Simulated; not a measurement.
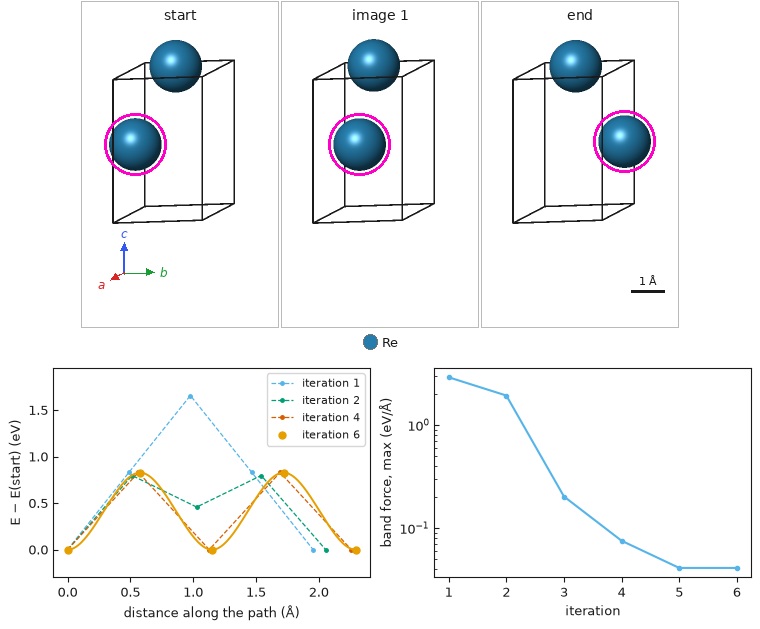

A nudged-elastic-band calculation for a 2-atom cell of Re (set up in P6_3/mmc). Images are numbered from 0 (start) to 4 (end). The plot follows the band through its iterations. A spheres-only model of the simulation cell (origin moved), seen slightly off an axis. The moving atom is ringed, with any periodic copies.

Computed with DFT, PBE, PAW with the program's default frozen-core files, scalar-relativistic. Settings: plane-wave cutoff 420 eV; k-point mesh 9 × 9 × 5; Fermi-Dirac smearing 0.05 eV; 3 movable images; climbing image.

Question: Judge this run.

Answer: The run is converged, with reservations. The band converged in 6 iterations. The largest component of the band force went from 2.9 to 0.041 eV/Å. The climbing image converged on the top of the path. The first iteration put the highest image at 1.66 eV. The two ends have the same energy, and the highest point, image 1, lies 0.83 eV above the start. The profile has 2 maxima (images 1, 3) with a dip at image 2 (0.00 eV), so the process runs in steps.

Cost: 4.2 min on 4 threads of Arm Neoverse N1, on a shared host, peak memory 0.91 GiB.
